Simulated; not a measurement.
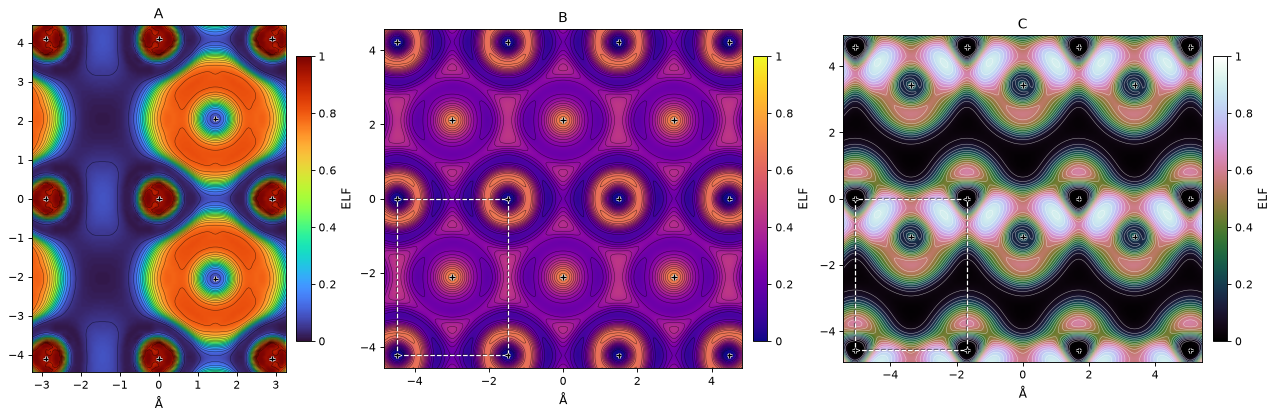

The electron localisation function of 3 systems, each on a plane through atoms (crosses mark nuclei in the plane).

The calculation used DFT r2SCAN, scalar-relativistic, plane waves, PAW.

System 1: TiNi, the (110) plane of the conventional cell. Space group Pm-3m; a cell that goes back to a database of computed crystals (as listed there, or changed since), not necessarily the ambient phase; the program warned that a starting moment wasn't kept; spin-polarised, but the moments vanished.

```yaml
crystal:
  lattice:
    - [2.98858, 0.00000, 0.00000]
    - [0.00000, 2.98858, 0.00000]
    - [0.00000, 0.00000, 2.98858]
  atoms:
    - { symbol: Ti, position: [0.50000, 0.50000, 0.50000] }
    - { symbol: Ni, position: [0.00000, 0.00000, 0.00000] }
```

System 2: BAs, the (010) plane of the conventional cell. Space group I-4m2; changed on purpose from its base cell (strain -0.0400 x Voigt [1, 0, 0, 0, 0, 0], atoms carried along); computed pressure about 7 GPa in this cell.

System 3: Li2Se, the (110) plane of the conventional cell. Space group Fm-3m; changed on purpose from its base cell (volume × 0.91); computed pressure about 4 GPa in this cell.

```yaml
crystal:
  lattice:
    - [5.80154, 0.00000, 0.00000]
    - [0.00000, 5.80154, 0.00000]
    - [0.00000, 0.00000, 5.80154]
  atoms:
    - { symbol: Li, position: [0.25000, 0.25000, 0.25000] }
    - { symbol: Li, position: [0.75000, 0.75000, 0.25000] }
    - { symbol: Li, position: [0.75000, 0.25000, 0.75000] }
    - { symbol: Li, position: [0.25000, 0.75000, 0.75000] }
    - { symbol: Li, position: [0.75000, 0.25000, 0.25000] }
    - { symbol: Li, position: [0.25000, 0.75000, 0.25000] }
    - { symbol: Li, position: [0.25000, 0.25000, 0.75000] }
    - { symbol: Li, position: [0.75000, 0.75000, 0.75000] }
    - { symbol: Se, position: [0.00000, 0.00000, 0.00000] }
    - { symbol: Se, position: [0.50000, 0.50000, 0.00000] }
    - { symbol: Se, position: [0.50000, 0.00000, 0.50000] }
    - { symbol: Se, position: [0.00000, 0.50000, 0.50000] }
```

Question: Match each panel to its system.

Answer: Panel A is system 3, Li2Se: the plane holds Li and Se. Li–Se (2.51 Å): the ELF is about 0.80 at the midpoint (a closed-shell, largely ionic contact). Panel B is system 1, TiNi: the plane holds Ti and Ni. Ti–Ni (2.59 Å): the ELF is about 0.25 at the midpoint: no shared electron pair shows on this line. Panel C is system 2, BAs: the plane holds B and As. B–As (2.04 Å): the ELF peaks at about 0.90 between the atoms, as expected for a shared electron pair.

Wall times: r2SCAN single point (2 runs, 2 to 3 atoms), 8.6 to 25 s each on one thread of Intel Xeon at 2.5 GHz (Skylake/Cascade Lake); r2SCAN cell relaxation (2 atoms), 60 s on one thread of AMD EPYC 7B13 (Zen 3). Launch command: `dft run input.yaml --threads 1 --pin off --max-ram 2560MiB --backend cpu --events-out ev --progress --plain --runs-dir out`. This isn't a like-for-like benchmark. The hosts were shared with other jobs. The program was a development build.
